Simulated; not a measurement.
# Run report: Mg2Ni3P, band-structure calculation (part 1 of 2)

Mg2Ni3P (R-3m, 6 atoms in the cell), computed with DFT r2SCAN, scalar-relativistic, plane waves, PAW, spin-polarised.

The structure derives from a Materials Project entry.

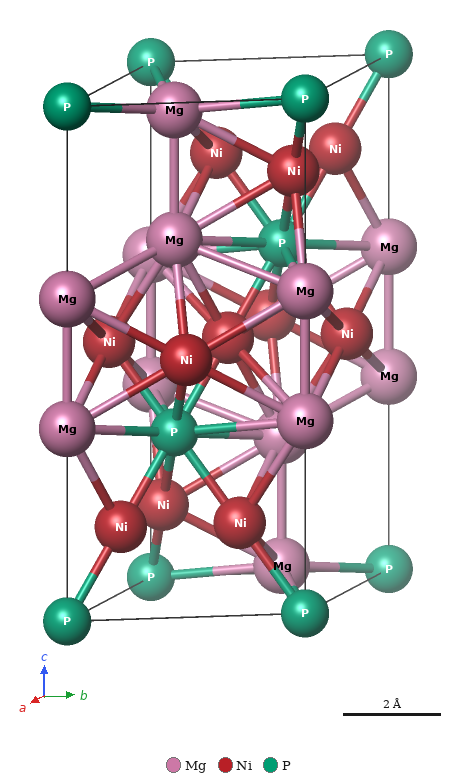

**Figure 1.** The structure as given in the input (ball-and-stick view of the cell 3 times as large as that of the calculation, set on its symmetry axes, seen slightly off an axis).

## Input
```yaml
crystal:
  lattice:
    - [2.4949881351, 1.4404820714, 3.619201781]
    - [-2.4949881351, 1.4404820714, 3.619201781]
    - [0.0, -2.8809641428, 3.619201781]
  atoms:
    - { symbol: Mg, position: [0.3739990258, 0.3739990258, 0.3739990258] }
    - { symbol: Mg, position: [0.6260009742, 0.6260009742, 0.6260009742] }
    - { symbol: Ni, position: [0.0, 0.0, 0.5], spin: 2.0 }
    - { symbol: Ni, position: [0.0, 0.5, 0.0], spin: 2.0 }
    - { symbol: Ni, position: [0.5, 0.0, 0.0], spin: 2.0 }
    - { symbol: P, position: [0.0, 0.0, 0.0] }
basis:
  ecutwfc: 500
kpoints:
  mp_grid: { grid: [9, 9, 9] }
  band_path:
    path:
      - [[0.0, 0.0, 0.0], [0.5, 0.5, 0.5], [0.72772484, 0.27227516, 0.5]]
      - [[0.5, -0.27227516, 0.27227516], [0.5, 0.0, 0.0], [0.0, 0.0, 0.0], [0.38613758, -0.38613758, 0.0]]
      - [[0.61386242, 0.0, 0.38613758], [0.5, 0.0, 0.5], [0.0, 0.0, 0.0]]
    npoints: 14
hamiltonian:
  xc: r2scan
scf:
  occupations: { method: gaussian, width: 0.1 }
  n_extra_bands: 15
output:
  forces: true
  stress: true
  eigenvalues: true
  populations: true
  dos: { projected: true, de: 0.02, nscf_kmesh: { grid: [14, 14, 14] } }
  bader: true
magnetization:
  spin_polarized: true
```

Launched with:
```bash
dft run input.yaml --threads 1 --pin off --max-ram 2560MiB --backend cpu --events-out ev --progress --plain --runs-dir out
```

## The program's output
```
scf.n_extra_bands = 15 over 40 filled bands (N_el = 79.0): the run solves 55 bands
Engine: dft, aarch64-unknown-linux-gnu
Pseudopotentials: kind: paw
Pseudopotential: Mg, paw, valence charge 10, recommended cutoff 500 eV (meta_gga), Mg.paw
Pseudopotential: Ni, paw, valence charge 18, recommended cutoff 500 eV (meta_gga), Ni.paw
Pseudopotential: P, paw, valence charge 5, recommended cutoff 500 eV (meta_gga), P.paw
Functional definition: r2SCAN
  parameter k0 = 0.174
  parameter k1 = 0.065
  parameter a1 = 4.9479
  exchange = r2scan_x(k0 = k0, k1 = k1, a1 = a1)
  correlation = r2scan_c
Crystal: 6 atoms, lattice volume = 78.044 Å³
Basis set: ecut = 500 eV, 1981 PW (Γ), exchange–correlation on 144×144×144 points (64 copies of the dense FFT grid, shifted against one another)
Bands: 55, of which v1, the nominal top of the filled ones, is band 40 counted from 1 (39 counted from 0)
Symmetry: 12 space group operations
Space group: R-3m (ITA 166), of the structure as read, at distance tolerance 4.3e-5 Å
Magnetic group: BNS 166.97 (UNI 1327), of the structure as read, at distance tolerance 4.3e-5 Å
k-points: 85 of 729
Non-local potential: Mg, projectors of the file, l = 0: 3, l = 1: 2, l = 2: 1
Non-local potential: Ni, projectors of the file, l = 0: 3, l = 1: 2, l = 2: 3, l = 3: 1
Non-local potential: P, projectors of the file, l = 0: 2, l = 1: 2, l = 2: 2
PAW form: soft (Blöchl's): semilocal exchange-correlation on the pseudo side does not see the compensation charge
PAW frozen core: Mg, regenerated for the run's functional (the file was generated under x = pbe(κ = 0.804, μ = 0.2195149727645171), c = pbe(β = 0.06672455060314922))
PAW frozen core: Ni, regenerated for the run's functional (the file was generated under x = pbe(κ = 0.804, μ = 0.2195149727645171), c = pbe(β = 0.06672455060314922))
PAW frozen core: P, regenerated for the run's functional (the file was generated under x = pbe(κ = 0.804, μ = 0.2195149727645171), c = pbe(β = 0.06672455060314922))
PAW one-centre angular grid: Mg, 302 points (default); XC on 224 Gauss nodes
PAW one-centre angular grid: Ni, 590 points (default); XC on 160 Gauss nodes
PAW one-centre angular grid: P, 302 points (default); XC on 160 Gauss nodes
Initial density: superposition of atomic densities (chi_scale 0.1, normalization cell, long waves kept (reshape's long-wave potential 0.00 eV rms))
Starting moments: Σ|m| = 6 μB on 3 of 6 sites
Initial wavefunctions: pseudopotential atomic-orbital guess
Functional: x = r2scan, c = r2scan; τ floored in thin density (d = 2e-4 eV/Å³)
SCF iter   1: F=—  HF=-22144.807875 eV  |F-HF|=—  |Δ(HF+E_count)|=         —  Δρ=8.52e-2 (↑8.52e-2 ↓3.25e-2)  dr2=3.07e0  dr2_τ=4.04e-2  dr2_m=1.85e0  M=3.332 μB ∫|m|=4.256 μB  β_m=0.67  ethr=3.10e-3  ⟨swp⟩=7.2  Hψ=39506  notcnv=0  defer=240
Mixer restart at iter 1: flushing history
preconditioner: auto → Kerker (q_TF=auto, 2.734 Å⁻¹)  [metal: Δε(μ)=0.003 eV  Ē_g=10.752 eV  σ=0.100 eV  W_gap=0.01  n_scr=26 (ndim 8)  ℏωp=26.2 eV  f_vac=0.000  D(μ)=7.21/eV (n_scr^D=88)]
spin=Collinear: Kerker preconditioning applied to the charge; magnetization (m = ρ↑ − ρ↓) channel mixes plain (no charge-response kernel on spin).
SCF iter   2: F=—  HF=-22144.393758 eV  |F-HF|=—  |Δ(HF+E_count)|=   4.14e-1  Δρ=5.21e-2 (↑2.78e-2 ↓5.21e-2)  dr2=9.94e-1  dr2_τ=1.09e-2  dr2_m=9.79e-1  M=2.608 μB ∫|m|=3.674 μB  β_m=0.76  ethr=3.10e-3  ⟨swp⟩=2.6  Hψ=16421  notcnv=0  defer=1417  κ⁻¹=1.0e0(r=1)
SCF iter   3: F=—  HF=-22145.692595 eV  |F-HF|=—  |Δ(HF+E_count)|=    1.30e0  Δρ=3.85e-2 (↑1.56e-2 ↓3.85e-2)  dr2=1.01e0  dr2_τ=3.83e-3  dr2_m=3.95e-1  M=2.316 μB ∫|m|=3.416 μB  β_m=1.00  ethr=1.26e-3  ⟨swp⟩=2.0  Hψ=10960  notcnv=0  defer=1420  κ⁻¹=2.9e-2(r=2)
SCF iter   4: F=—  HF=-22148.316157 eV  |F-HF|=—  |Δ(HF+E_count)|=    2.62e0  Δρ=3.03e-2 (↑9.06e-3 ↓3.03e-2)  dr2=1.06e0  dr2_τ=1.53e-3  dr2_m=1.81e-1  M=1.562 μB ∫|m|=2.688 μB  β_m=1.00  ethr=1.26e-3  ⟨swp⟩=3.0  Hψ=14812  notcnv=0  defer=1463  κ⁻¹=5.6e-3(r=3)
SCF iter   5: F=—  HF=-22149.640230 eV  |F-HF|=—  |Δ(HF+E_count)|=    1.32e0  Δρ=2.02e-2 (↑7.86e-3 ↓2.02e-2)  dr2=7.16e-1  dr2_τ=8.78e-4  dr2_m=7.25e-2  M=1.128 μB ∫|m|=2.092 μB  β_m=1.00  ethr=1.26e-3  ⟨swp⟩=2.5  Hψ=12464  notcnv=0  defer=1455  κ⁻¹=2.0e-3(r=4)
SCF iter   6: F=—  HF=-22150.451085 eV  |F-HF|=—  |Δ(HF+E_count)|=   8.11e-1  Δρ=9.22e-3 (↑9.09e-3 ↓9.22e-3)  dr2=1.19e-1  dr2_τ=3.78e-4  dr2_m=4.82e-2  M=0.782 μB ∫|m|=1.241 μB  β_m=1.00  ethr=9.07e-4  ⟨swp⟩=2.7  Hψ=13842  notcnv=0  defer=1486  κ⁻¹=1.2e-3(r=5)
SCF iter   7: F=—  HF=-22150.666341 eV  |F-HF|=—  |Δ(HF+E_count)|=         —  Δρ=1.81e-2 (↑1.81e-2 ↓6.39e-3)  dr2=9.38e-2  dr2_τ=6.57e-4  dr2_m=9.75e-2  M=0.299 μB ∫|m|=0.459 μB  β_m=0.52  ethr=1.50e-4  ⟨swp⟩=2.2  Hψ=18263  notcnv=0  defer=1465
Mixer restart at iter 7: flushing history
SCF iter   8: F=—  HF=-22150.675445 eV  |F-HF|=—  |Δ(HF+E_count)|=   9.10e-3  Δρ=1.26e-2 (↑1.26e-2 ↓3.70e-3)  dr2=6.19e-2  dr2_τ=4.50e-4  dr2_m=4.00e-2  M=0.251 μB ∫|m|=0.407 μB  β_m=0.30  ethr=1.19e-4  ⟨swp⟩=1.4  Hψ=10054  notcnv=0  defer=1441  κ⁻¹=1.0e0(r=1)
SCF iter   9: F=—  HF=-22150.677373 eV  |F-HF|=—  |Δ(HF+E_count)|=   1.93e-3  Δρ=2.05e-3 (↑1.41e-3 ↓2.05e-3)  dr2=5.22e-3  dr2_τ=6.90e-5  dr2_m=8.42e-4  M=0.126 μB ∫|m|=0.287 μB  β_m=0.48  ethr=7.84e-5  ⟨swp⟩=1.9  Hψ=11535  notcnv=0  defer=1439  κ⁻¹=1.1e-2(r=2)
SCF iter  10: F=—  HF=-22150.696882 eV  |F-HF|=—  |Δ(HF+E_count)|=   1.95e-2  Δρ=1.33e-3 (↑1.24e-3 ↓1.33e-3)  dr2=1.90e-3  dr2_τ=1.42e-5  dr2_m=7.02e-4  M=0.102 μB ∫|m|=0.233 μB  β_m=0.30  ethr=6.61e-6  ⟨swp⟩=2.0  Hψ=16535  notcnv=0  defer=1433  κ⁻¹=2.0e-3(r=3)
SCF iter  11: F=—  HF=-22150.701963 eV  |F-HF|=—  |Δ(HF+E_count)|=   5.08e-3  Δρ=1.39e-3 (↑7.60e-4 ↓1.39e-3)  dr2=1.52e-3  dr2_τ=8.05e-6  dr2_m=4.26e-4  M=0.074 μB ∫|m|=0.187 μB  β_m=0.30  ethr=2.41e-6  ⟨swp⟩=2.0  Hψ=15991  notcnv=0  defer=1433  κ⁻¹=2.2e-4(r=4)
SCF iter  12: F=—  HF=-22150.706462 eV  |F-HF|=—  |Δ(HF+E_count)|=   4.50e-3  Δρ=6.42e-4 (↑6.42e-4 ↓3.59e-4)  dr2=2.66e-4  dr2_τ=1.70e-6  dr2_m=1.01e-4  M=0.035 μB ∫|m|=0.094 μB  β_m=0.30  ethr=1.93e-6  ⟨swp⟩=2.0  Hψ=16298  notcnv=0  defer=1432  κ⁻¹=4.6e-5(r=5)
SCF iter  13: F=—  HF=-22150.707462 eV  |F-HF|=—  |Δ(HF+E_count)|=   1.00e-3  Δρ=4.69e-4 (↑3.24e-4 ↓4.69e-4)  dr2=3.05e-4  dr2_τ=8.25e-7  dr2_m=5.22e-5  M=0.015 μB ∫|m|=0.057 μB  β_m=0.30  ethr=3.37e-7  ⟨swp⟩=2.0  Hψ=16235  notcnv=0  defer=1426  κ⁻¹=3.8e-5(r=6)
SCF iter  14: F=—  HF=-22150.707678 eV  |F-HF|=—  |Δ(HF+E_count)|=   2.16e-4  Δρ=4.37e-4 (↑4.37e-4 ↓3.82e-4)  dr2=3.16e-4  dr2_τ=3.43e-7  dr2_m=4.98e-6  M=0.007 μB ∫|m|=0.023 μB  β_m=0.30  ethr=3.37e-7  ⟨swp⟩=2.0  Hψ=14584  notcnv=0  defer=1425  κ⁻¹=1.3e-5(r=7)
SCF iter  15: F=—  HF=-22150.707709 eV  |F-HF|=—  |Δ(HF+E_count)|=   3.12e-5  Δρ=3.32e-4 (↑3.32e-4 ↓2.07e-4)  dr2=1.38e-4  dr2_τ=1.72e-7  dr2_m=7.59e-6  M=0.006 μB ∫|m|=0.024 μB  β_m=0.30  ethr=3.37e-7  ⟨swp⟩=1.0  Hψ=9395  notcnv=0  defer=1424  κ⁻¹=7.7e-7(r=8)
SCF iter  16: F=—  HF=-22150.707715 eV  |F-HF|=—  |Δ(HF+E_count)|=   5.57e-6  Δρ=1.74e-4 (↑1.74e-4 ↓1.25e-4)  dr2=3.81e-5  dr2_τ=7.32e-8  dr2_m=4.12e-6  M=0.005 μB ∫|m|=0.020 μB  β_m=0.64  ethr=1.75e-7  ⟨swp⟩=1.0  Hψ=9350  notcnv=0  defer=1424  κ⁻¹=8.3e-7(r=8)
SCF iter  17: F=—  HF=-22150.707735 eV  |F-HF|=—  |Δ(HF+E_count)|=   2.07e-5  Δρ=6.04e-5 (↑6.04e-5 ↓4.61e-5)  dr2=9.79e-7  dr2_τ=1.23e-8  dr2_m=1.46e-6  M=0.004 μB ∫|m|=0.010 μB  β_m=1.00  ethr=4.82e-8  ⟨swp⟩=2.0  Hψ=12485  notcnv=0  defer=1424  κ⁻¹=1.0e-5(r=8)
SCF iter  18: F=—  HF=-22150.707746 eV  |F-HF|=—  |Δ(HF+E_count)|=   1.07e-5  Δρ=4.70e-5 (↑4.70e-5 ↓4.04e-5)  dr2=2.15e-7  dr2_τ=7.57e-9  dr2_m=1.20e-6  M=0.003 μB ∫|m|=0.007 μB  β_m=1.00  ethr=1.24e-9  ⟨swp⟩=2.1  Hψ=16137  notcnv=0  defer=1424  κ⁻¹=1.3e-5(r=8)
SCF iter  19: F=—  HF=-22150.707751 eV  |F-HF|=—  |Δ(HF+E_count)|=   4.60e-6  Δρ=1.98e-5 (↑1.62e-5 ↓1.98e-5)  dr2=3.54e-8  dr2_τ=1.10e-9  dr2_m=1.96e-7  M=0.002 μB ∫|m|=0.004 μB  β_m=1.00  ethr=2.72e-10  ⟨swp⟩=2.3  Hψ=16292  notcnv=0  defer=1424  κ⁻¹=4.5e-6(r=8)
SCF iter  20: F=—  HF=-22150.707753 eV  |F-HF|=—  |Δ(HF+E_count)|=   2.16e-6  Δρ=8.59e-6 (↑8.59e-6 ↓6.94e-6)  dr2=1.28e-8  dr2_τ=1.75e-10  dr2_m=3.58e-8  M=0.001 μB ∫|m|=0.002 μB  β_m=1.00  ethr=4.48e-11  ⟨swp⟩=3.0  Hψ=21883  notcnv=0  defer=1424  κ⁻¹=1.5e-6(r=8)
SCF iter  21: F=—  HF=-22150.707754 eV  |F-HF|=—  |Δ(HF+E_count)|=   8.07e-7  Δρ=4.74e-6 (↑1.90e-6 ↓4.74e-6)  dr2=1.01e-8  dr2_τ=5.62e-11  dr2_m=5.36e-9  M=0.000 μB ∫|m|=0.001 μB  β_m=1.00  ethr=1.62e-11  ⟨swp⟩=3.0  Hψ=21623  notcnv=0  defer=1424  κ⁻¹=3.6e-7(r=8)
SCF iter  22: F=—  HF=-22150.707754 eV  |F-HF|=—  |Δ(HF+E_count)|=   1.42e-7  Δρ=2.21e-6 (↑2.21e-6 ↓1.72e-6)  dr2=1.89e-9  dr2_τ=2.45e-11  dr2_m=1.80e-9  M=0.000 μB ∫|m|=0.000 μB  β_m=1.00  ethr=1.28e-11  ⟨swp⟩=2.0  Hψ=16116  notcnv=0  defer=1424  κ⁻¹=4.0e-6(r=8)
SCF iter  23: F=—  HF=-22150.707754 eV  |F-HF|=—  |Δ(HF+E_count)|=   3.58e-8  Δρ=6.57e-7 (↑6.57e-7 ↓5.96e-7)  dr2=9.35e-10  dr2_τ=3.52e-12  dr2_m=4.01e-11  M=0.000 μB ∫|m|=0.000 μB  β_m=1.00  ethr=2.40e-12  ⟨swp⟩=2.8  Hψ=18158  notcnv=0  defer=1424  κ⁻¹=7.0e-7(r=8)
SCF iter  24: F=—  HF=-22150.707754 eV  |F-HF|=—  |Δ(HF+E_count)|=   5.27e-9  Δρ=1.23e-6 (↑1.23e-6 ↓3.22e-7)  dr2=8.92e-10  dr2_τ=4.10e-12  dr2_m=2.98e-10  M=-0.000 μB ∫|m|=0.000 μB  β_m=1.00  ethr=1.18e-12  ⟨swp⟩=9.7  Hψ=53846  notcnv=0  κ⁻¹=3.9e-6(r=8)
SCF iter  25: F=—  HF=-22150.707754 eV  |F-HF|=—  |Δ(HF+E_count)|=   2.82e-9  Δρ=1.15e-6 (↑1.15e-6 ↓3.19e-7)  dr2=1.01e-9  dr2_τ=2.98e-12  dr2_m=1.44e-10  M=-0.000 μB ∫|m|=0.000 μB  β_m=1.00  ethr=1.13e-12  ⟨swp⟩=3.0  Hψ=19949  notcnv=0  κ⁻¹=2.1e-5(r=8)
SCF iter  26: F=-22150.707754 eV  HF=-22150.707754 eV  |F-HF|=3.64e-12  |Δ(HF+E_count)|=   4.27e-9  Δρ=3.89e-7 (↑2.11e-7 ↓3.89e-7)  dr2=2.05e-10  dr2_τ=3.94e-13  dr2_m=8.18e-12  M=-0.000 μB ∫|m|=0.000 μB  ethr=1.13e-12  ⟨swp⟩=3.1  Hψ=23186  notcnv=0
SCF 1 converged in 26 iterations: F = -22150.707754 eV  dr2 = 2.05e-10
  greatest PAW one-centre occupation: 1.001 electrons in one spin orbital (limit 2), on the Ni atom at site 3 (counted from 0), in its partial waves of l = 1
```

The r2SCAN single point behind this (6 atoms in its input) took 9 min (wall time) on one thread of Arm Neoverse V1. The host was shared, and the program was a development build.
